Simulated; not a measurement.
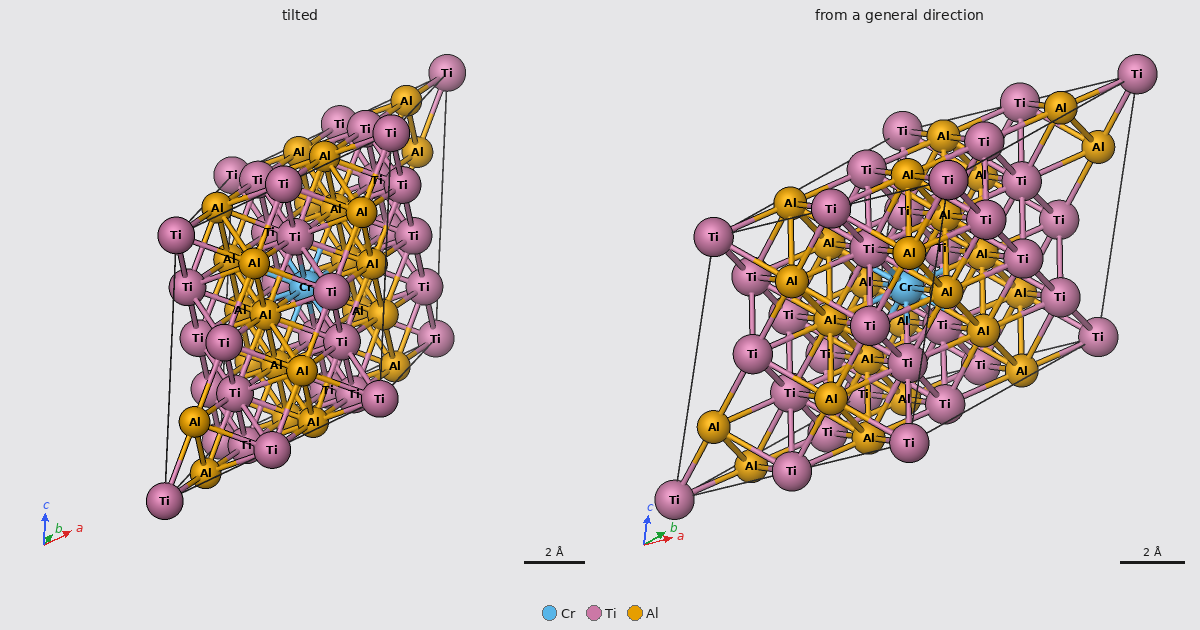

The figure gives a ball-and-stick picture of the atoms, viewed slightly off an axis and from a general direction. One supercell is framed, with atoms on its boundary repeated. The host is TiAl, in a cell of 32 sites, and the cell is neutral.

> Where does the cell differ from the host, and how?

Chromium on a titanium site (a substitutional impurity). It is bonded to eight Al and four Ti in a cuboctahedral arrangement (about 2.8 Å to Al, 2.8 Å to Ti).

The numbers come from DFT PBE, scalar-relativistic, plane waves, PAW, using plane waves up to 420 eV, k-mesh 4×4×4, Gaussian smearing of 0.1 eV, collinear spins.

> Does the defective cell carry a moment?

Yes, a net moment of 0.3 μB per cell in this solution.

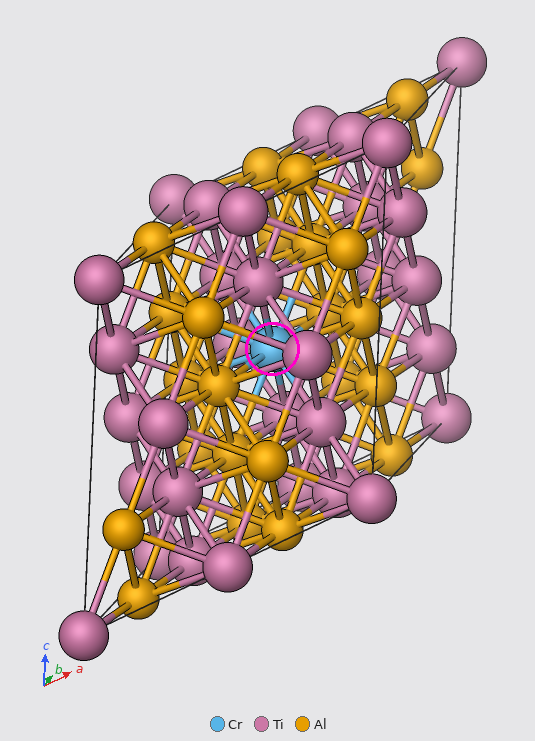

The same cell with a ring at the defect's site.

The atoms were relaxed in the host's cell with the program, DFT PBE, scalar-relativistic, plane waves, PAW.

Time and hardware: the PBE relaxation behind this (32 atoms in its input) took 9.9 min on 4 threads of Arm Neoverse V1, with a peak memory of 3 GiB. The machine was shared, so the time is rough. The program was a development build.
